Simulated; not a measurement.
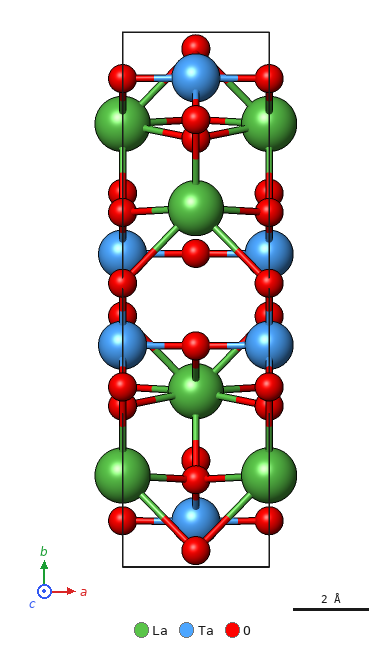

The crystal in a ball-and-stick representation, seen along the c axis. The outline marks the conventional unit cell.

Cell constants: a = 3.95 Å, b = 14.42 Å, c = 5.65 Å, α = 90.00°, β = 90.00°, γ = 90.00°.

The composition is LaTaO$_{4}$.

### Which Bravais lattice does it have?

Base-centred orthorhombic.

### What does the coordination shell of La look like?

Each La has nine O at about 2.4 to 2.9 Å.

### Is the bonded network molecular, chain-like, layered or three-dimensional?

The bonds build a three-dimensional framework.

The cell started as a structure as deposited in the Crystallography Open Database. The cell was then strained or its atoms displaced on purpose. It was run through an electronic-structure code as a DFT input.

At this level of theory the cell isn't at rest (compressed, at 4 GPa), so its distances can differ from those at equilibrium, the more so the softer the solid.

Cost: the r2SCAN single point behind this (12 atoms in its input) took 21 s (wall time) on 4 threads of Arm Neoverse V2, with a peak memory of 1.2 GiB. The host was shared with other jobs. The program was a development build.
